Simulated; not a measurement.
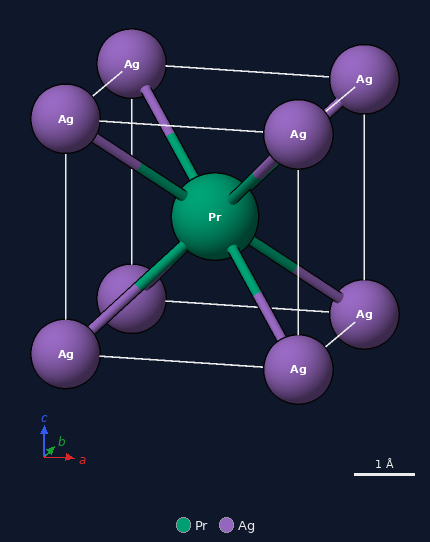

Figure 1. The input geometry (ball-and-stick view of the cell of the calculation, seen slightly off an axis). Near neighbours in the crystal (not all of them lie inside the picture): Pr has 8 Ag at 3.53 Å; Ag has 8 Pr at 3.53 Å.

# Single-point calculation of PrAg

The run: single-point calculation of PrAg (2 atoms in the cell). Method and program: DFT, PBE, PAW with the program's default frozen-core files, scalar-relativistic, no spin polarisation.

The structure derives from an entry of the Crystallography Open Database. Its volume is 1.25 times that of the source entry. It belongs to a series of runs on one base structure; here: volume scaled by 1.25, no spin polarisation, PAW files.

## Input file
```yaml
crystal:
  lattice:
    - [4.0718815642, 0.0, 0.0]
    - [0.0, 4.0718815642, 0.0]
    - [0.0, 0.0, 4.0718815642]
  atoms:
    - { symbol: Pr, position: [0.5, 0.5, 0.5] }
    - { symbol: Ag, position: [0.0, 0.0, 0.0] }
kpoints:
  mp_grid: { grid: [9, 9, 9] }
scf:
  occupations: { method: fermi_dirac, width: 0.03 }
hamiltonian:
  xc: pbe
  pseudopotentials: { kind: paw }
output:
  forces: true
  stress: true
  eigenvalues: true
```

Run on 1 thread of Arm Neoverse V1, 24 GiB of memory available, shared host.

Launched with:
```bash
dft run input.yaml --threads 1 --pin off --max-ram 3072MiB --backend cpu --events-out ev --progress --plain --runs-dir out
```

## Log
```
band count auto-derived: 25 (N_el = 32.0; filled up to band 16; 20 by the electrons, moments and atoms)
Engine: dft, aarch64-unknown-linux-gnu
Pseudopotentials: kind: paw
Pseudopotential: Pr, paw, valence charge 13, recommended cutoff 420 eV (normal), Pr.paw
Pseudopotential: Ag, paw, valence charge 19, recommended cutoff 420 eV (normal), Ag.paw
Functional definition: PBE
  parameter kappa = 0.804
  parameter beta = 0.06672455060314922
  exchange = pbe_x(kappa = kappa, mu = beta*pi^2/3)
  correlation = pbe_c(beta = beta)
Crystal: 2 atoms, lattice volume = 67.513 Å³
Basis set: ecut = 420 eV, 1357 PW (Γ), exchange–correlation on 60×60×60 points (8 copies of the dense FFT grid, shifted against one another)
Bands: 25, of which v1, the nominal top of the filled ones, is band 16 counted from 1 (15 counted from 0)
Symmetry: 48 space group operations
Space group: Pm-3m (ITA 221), of the structure as read, at distance tolerance 4.1e-5 Å
k-points: 35 of 729
Non-local potential: Pr, projectors of the file, l = 0: 3, l = 1: 2, l = 2: 2, l = 3: 3
Non-local potential: Ag, projectors of the file, l = 0: 3, l = 1: 2, l = 2: 2, l = 3: 1
PAW form: soft (Blöchl's): semilocal exchange-correlation on the pseudo side does not see the compensation charge
PAW one-centre angular grid: Pr, 590 points (default); XC on 64 Gauss nodes
PAW one-centre angular grid: Ag, 590 points (default); XC on 64 Gauss nodes
Initial density: superposition of atomic densities (neutral atoms: chi_scale 0, normalization atom), corrected by the library's trained network
Initial wavefunctions: pseudopotential atomic-orbital guess
Functional: x = pbe(κ = 0.804, μ = 0.2195149727645171), c = pbe(β = 0.06672455060314922)
SCF iter   1: F=—  HF=-14524.113965 eV  |F-HF|=—  |Δ(HF+E_count)|=         —  Δρ=1.60e-2  dr2=2.16e-1  ethr=1.77e-3  ⟨swp⟩=4.6  Hψ=3275  notcnv=0
preconditioner: auto → Kerker (q_TF=auto, 2.409 Å⁻¹)  [metal: Δε(μ)=0.010 eV  Ē_g=8.127 eV  σ=0.030 eV  W_gap=0.09  n_scr=18 (ndim 8)  ℏωp=21.2 eV  f_vac=0.000  D(μ)=33.24/eV (n_scr^D=948)]
SCF iter   2: F=—  HF=-14524.110522 eV  |F-HF|=—  |Δ(HF+E_count)|=   3.44e-3  Δρ=9.33e-3  dr2=7.85e-2  ethr=6.74e-4  ⟨swp⟩=1.1  Hψ=1161  notcnv=0
SCF iter   3: F=—  HF=-14524.109988 eV  |F-HF|=—  |Δ(HF+E_count)|=   5.34e-4  Δρ=2.49e-3  dr2=4.08e-3  ethr=2.45e-4  ⟨swp⟩=1.1  Hψ=881  notcnv=0
SCF iter   4: F=—  HF=-14524.113486 eV  |F-HF|=—  |Δ(HF+E_count)|=   3.50e-3  Δρ=2.87e-3  dr2=1.11e-3  ethr=1.28e-5  ⟨swp⟩=1.1  Hψ=888  notcnv=0
SCF iter   5: F=—  HF=-14524.115374 eV  |F-HF|=—  |Δ(HF+E_count)|=   1.89e-3  Δρ=1.83e-3  dr2=4.55e-4  ethr=3.46e-6  ⟨swp⟩=2.2  Hψ=1312  notcnv=0
SCF iter   6: F=—  HF=-14524.116907 eV  |F-HF|=—  |Δ(HF+E_count)|=   1.53e-3  Δρ=5.80e-4  dr2=2.00e-4  ethr=1.42e-6  ⟨swp⟩=2.2  Hψ=1398  notcnv=0
SCF iter   7: F=—  HF=-14524.116937 eV  |F-HF|=—  |Δ(HF+E_count)|=   2.96e-5  Δρ=2.19e-4  dr2=1.71e-5  ethr=6.26e-7  ⟨swp⟩=2.2  Hψ=1210  notcnv=0
SCF iter   8: F=—  HF=-14524.116952 eV  |F-HF|=—  |Δ(HF+E_count)|=   1.56e-5  Δρ=4.55e-5  dr2=8.92e-7  ethr=5.34e-8  ⟨swp⟩=2.3  Hψ=1496  notcnv=0
SCF iter   9: F=—  HF=-14524.116953 eV  |F-HF|=—  |Δ(HF+E_count)|=   8.15e-7  Δρ=2.72e-5  dr2=3.06e-7  ethr=2.79e-9  ⟨swp⟩=2.0  Hψ=1214  notcnv=0
SCF iter  10: F=-14524.116954 eV  HF=-14524.116954 eV  |F-HF|=4.98e-8  |Δ(HF+E_count)|=   3.05e-7  Δρ=1.15e-5  dr2=6.82e-8  ethr=3.13e-10  ⟨swp⟩=2.3  Hψ=2525  notcnv=0
SCF 1 converged in 10 iterations: F = -14524.116954 eV  dr2 = 6.82e-8
  greatest PAW one-centre occupation: 1.001 electrons in one spin orbital (limit 2), on the Ag atom at site 1 (counted from 0), in its partial waves of l = 0
```

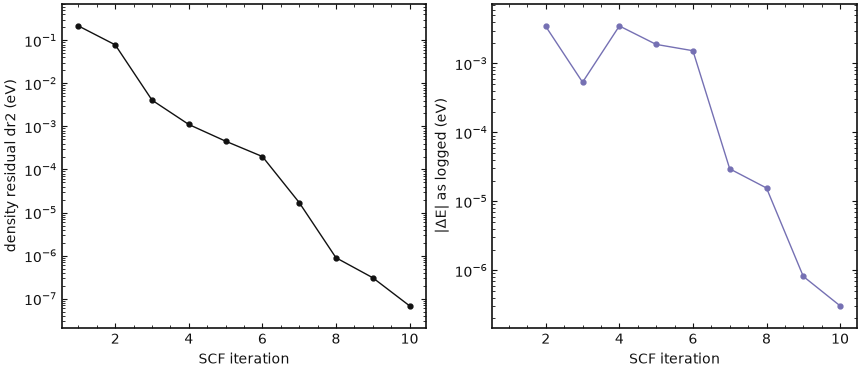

Figure 2. Convergence of the self-consistent field: density residual dr2 and size of the energy change against the SCF iteration. The residual falls at every step.

```
SCF converged after 10 iterations
Free energy (F): -14524.116954 eV
Harris-Foulkes:  -14524.116954 eV  (|F-HF|=4.98e-8)
Internal energy: -14524.028291 eV  (E = F + TS)
E sigma→0 (E₀):  -14524.072622 eV
Entropy (-TS):   -0.088663 eV (-44.331 meV/atom)
Fermi energy:    10.052929 eV
--- Per-component energies (eV) ---
  E_band       = -424.188620
  E_kinetic    = 859.802221
  E_local      = -3899.998761  (includes V_loc(G=0)·N_el)
  E_nonlocal   = 148.770934
  E_hartree    = 1677.468990
  E_xc         = -402.864155
  E_vxc        = -472.709180  (∫ρ·V_xc dr)
  E_paw        = -9547.798658  (= ΣΔE_a)
  E_vpaw       = -414.989497  (= ΣTr[D̂ρ^β])
  E_aug_tail   = 0.000305  (compensation charges beyond the density's cutoff)
  E_ewald      = -3359.409168
  E_smearing   = -0.088663  (= −TS)
  E_closure    = 0.000000  (closes the sum)
  Σ components = -14524.116954   (vs F -14524.116954, Δ=0.00e0)
--- Forces (eV/Å), atoms counted from 1 ---
  atom   1  Pr     0.00000000    -0.00000000    -0.00000000
  atom   2  Ag    -0.00000000     0.00000000    -0.00000000
  max |Σ_I F_I| component: 1.37e-29 eV/Å
--- Stress (GPa, compression-positive) ---
       -7.999083      -0.000000       0.000000
       -0.000000      -7.999083      -0.000000
        0.000000      -0.000000      -7.999083
  P = ⅓ Tr σ = -7.9991 GPa (-79.991 kbar)
--- Band table (eV; the first three rows and the last of 35) ---
  k-point 0: bands = ["-81.7463", "-45.2077", "-45.2077", "-45.2077", "-26.3227", "-8.2336", "-8.2336", "-8.2336", "5.3630", "5.6458", "5.6458", "6.0081", "6.0081", "6.0081", "10.0672", "10.0672", "10.0672", "10.1469", "10.1469", "10.1469", "10.3115", "10.4561", "10.4561", "13.6723", "13.6723"]
  k-point 1: bands = ["-81.7463", "-45.2077", "-45.2076", "-45.2076", "-26.3210", "-8.2654", "-8.2312", "-8.2312", "5.5139", "5.6606", "5.6888", "6.0016", "6.0016", "6.0120", "10.0657", "10.0738", "10.0738", "10.1232", "10.1549", "10.1549", "10.3134", "10.4506", "10.4860", "13.1813", "13.1813"]
  k-point 2: bands = ["-81.7463", "-45.2079", "-45.2076", "-45.2076", "-26.3168", "-8.3445", "-8.2250", "-8.2250", "5.6988", "5.7670", "5.9799", "5.9856", "5.9856", "6.0219", "10.0605", "10.0620", "10.0905", "10.0905", "10.1794", "10.1794", "10.3184", "10.3693", "10.4359", "12.4449", "12.4449"]
  k-point 34: bands = ["-81.7463", "-45.2083", "-45.2083", "-45.2083", "-26.2821", "-8.4250", "-8.4245", "-8.4245", "5.8313", "5.8544", "5.8544", "6.2372", "6.2372", "8.8556", "9.2308", "9.2308", "9.9371", "10.1423", "10.1423", "10.1438", "10.1606", "10.1744", "10.1744", "12.0677", "14.1815"]
```

## Summary

```csv
quantity,value
outcome,converged
space group (tolerance 0.01 Å),Pm-3m (221)
electrons treated,32
free energy,−14524.1170 eV
Fermi energy,10.053 eV
pressure,−8.00 GPa
largest force (length of the vector),under 0.001 eV/Å
wall time,4.4 s
peak memory,0.36 GiB
```

The f shell of Pr is treated without spin polarisation, U or localised f states, so volume, moduli and energies can differ much from those of the real material. The cell is under a tension of 8.0 GPa at this level, so it is not at its equilibrium volume.
